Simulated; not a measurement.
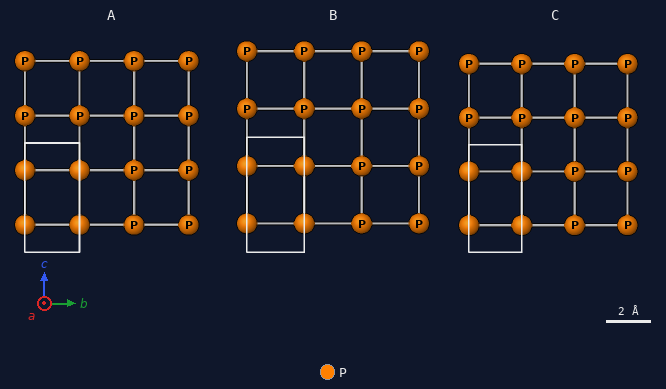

3 geometries from one relaxation of crystalline P (a generated structure, set up in Pmma) (coarse preliminary run), in shuffled order. The picture is a ball-and-stick view of the cell of the calculation, repeated 1 × 3 × 2 with one cell outlined, seen along the a axis.

Case: Bi → P on all its sites, cell and atoms relaxed.

Level of theory: DFT PBE, scalar-relativistic, plane waves, PAW. (plane-wave cutoff 420 eV; k-point mesh 8 × 8 × 4; occupations gaussian; smearing width 0.1 eV; no spin polarisation; cell and atoms relaxed; force threshold 0.05 eV/Å; at most 60 steps)

### Put them in the order of the run, from the start to the converged end.

B, A, C. They are steps 0, 1, 7, at +221 meV per atom, +32.7 meV per atom relative to the last. After 4 accepted moves (7 points after the start) the energy has fallen by 221 meV per atom. Largest force component: 0.0022 eV/Å at the start, under 0.0001 eV/Å at the end. The pressure goes from −13.97 to −0.16 GPa. The line search rejected the trial steps at points 2, 5 of the run, counted from 0. At 1 point the geometry stayed and the basis and grid were re-selected for the new cell (energy shift of 0.2 meV per atom at most each time). The atoms keep their places relative to the cell (all moves are under 0.005 Å). The volume changes by −20.4 %, with a 2.638 → 2.430 Å (−7.9 %), b 2.637 → 2.430 Å (−7.9 %), c 5.280 → 4.948 Å (−6.3 %). Among the contacts that change: P–P 2.637 → 2.430 Å, P–P 2.640 → 2.474 Å. The space group (tolerance 0.01 Å) goes from Pm-3m (No. 221) to P4/mmm (No. 123). The run took 15 s on 1 thread of Arm Neoverse V1 (shared host), peak memory 0.3 GiB.
